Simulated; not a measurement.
```yaml
crystal:
  lattice:
    - [0.00000, -3.74479, 3.74479]
    - [3.74479, -3.74479, 0.00000]
    - [3.74479, 0.00000, 3.74479]
  atoms:
    - { symbol: Sn, position: [0.00000, 0.00000, 0.00000] }
    - { symbol: Sn, position: [0.25000, 0.25000, 0.25000] }
    - { symbol: Sn, position: [0.50000, 0.50000, 0.50000] }
    - { symbol: Sn, position: [0.75000, 0.75000, 0.75000] }
```

Space group Im-3m; a cell that goes back to a database of computed crystals (as listed there, or changed since), not necessarily the ambient phase.

Method: DFT PBEsol, scalar-relativistic, plane waves, PAW.

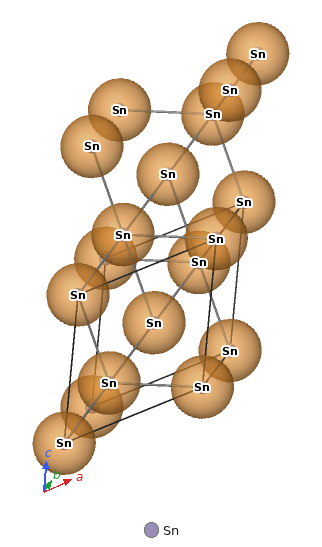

Sn. Isosurface of the valence charge density (pseudo) at 0.4 e/Å³ (orange), seen slightly off an axis. Sticks mark near contacts.

In a PAW calculation such maps are meaningful between the atoms, not at the nuclei.

> Which contacts does the surface bridge?

At this value the density breaks into separate islands; it holds about 75 % of the electrons treated as valence (semicore included). It bridges none of the near contacts. It is pinched off along the sampled Sn–Sn (3.24 Å) contacts. On the grid the lowest density along these lines, outside the cores, is 0.17 e/Å³ (Sn–Sn, 3.24 Å).

Time and hardware: the PBEsol single point behind this (4 atoms in its input) took 7.2 s of wall time on one thread of Arm Neoverse V2, with a peak memory of 0.38 GiB. The command was `dft run input.yaml --threads 1 --pin off --max-ram 2560MiB --backend cpu --events-out ev --progress --plain --runs-dir out`. The host was shared, so the time is rough. The program was a development build.
